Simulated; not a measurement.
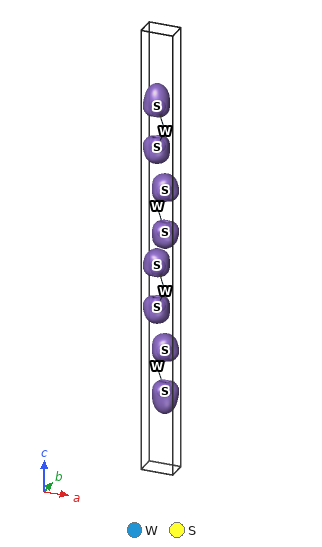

Figure 1: WS2. Isosurface of the electron localisation function at 0.75 (purple), seen slightly off an axis. Only the valence region is drawn (cores and ρ < 0.01 e/Å³ removed). Sticks mark near contacts.

Space group P-3m1; a cell that goes back to a database of computed crystals (as listed there, or changed since), not necessarily the ambient phase.

The calculation used an electronic-structure code, Kohn-Sham DFT of a periodic cell, LDA, built-in PAW.

Core electrons are frozen (PAW), and the valence fields are smoothed inside the atomic spheres.

Input

```
crystal:
  lattice:
    - [3.1831225544, 0.0, 0.0]
    - [-1.5915612772, 2.7566649955, 0.0]
    - [0.0, 0.0, 35.1805582101]
  atoms:
    - { symbol: W, position: [0.3333333333, 0.6666666667, 0.59231661] }
    - { symbol: W, position: [0.3333333333, 0.6666666667, 0.2234] }
    - { symbol: W, position: [0.6666666667, 0.3333333333, 0.7766] }
    - { symbol: W, position: [0.6666666667, 0.3333333333, 0.40768339] }
    - { symbol: S, position: [0.3333333333, 0.6666666667, 0.82114964] }
    - { symbol: S, position: [0.3333333333, 0.6666666667, 0.45202369] }
    - { symbol: S, position: [0.6666666667, 0.3333333333, 0.63662107] }
    - { symbol: S, position: [0.6666666667, 0.3333333333, 0.26774184] }
    - { symbol: S, position: [0.3333333333, 0.6666666667, 0.73225816] }
    - { symbol: S, position: [0.3333333333, 0.6666666667, 0.36337893] }
    - { symbol: S, position: [0.6666666667, 0.3333333333, 0.54797631] }
    - { symbol: S, position: [0.6666666667, 0.3333333333, 0.17885036] }
hamiltonian:
  xc: lda
  pseudopotentials: { kind: paw }
kpoints:
  mp_grid: { grid: [10, 10, 1] }
scf:
  occupations: { method: fermi_dirac, width: 0.05 }
output:
  forces: true
  stress: true
  eigenvalues: true
  write_density: true
  write_potential: true
  elf: true
  volumetric_format: npy
relax:
  f_tol: 0.01
  max_steps: 40
  cell: { stress_tol: 0.05 }
```

Launched as:

```sh
dft run input.yaml --threads 4 --pin off --max-ram 11264MiB --backend cpu --events-out ev --progress --plain --runs-dir out
```

Below, planes, directions and counts refer to the conventional cell (a = 3.13 Å, b = 3.13 Å, c = 33.35 Å, α = 90.00°, β = 90.00°, γ = 120.00°).

The fields are those of the run's last geometry, not of the input's.

Question: Describe the localisation domains.

Answer: At this value the surface marks out eight regions wrapped around S (the valence shell of each), counted in one cell of 12 atoms. Any copies at cell faces, edges or corners count once.

Values along some short contacts:
W–S (2.39 Å): the ELF peaks at about 0.85 in the valence shell of S, 0.8 Å from its nucleus, and is about 0.50 at the midpoint.

Question: Metal or insulator at this level of theory?

Answer: It is gapped, with a Kohn–Sham gap of 1.1 eV on the k-point mesh (the band edges may lie off the mesh, which would make the gap smaller).

A run of the LDA cell relaxation behind this (12 atoms in its input) needed 41 s of wall time on 4 threads of Arm Neoverse V1, with a peak memory of 0.86 GiB. The host was shared, and the program was a development build.
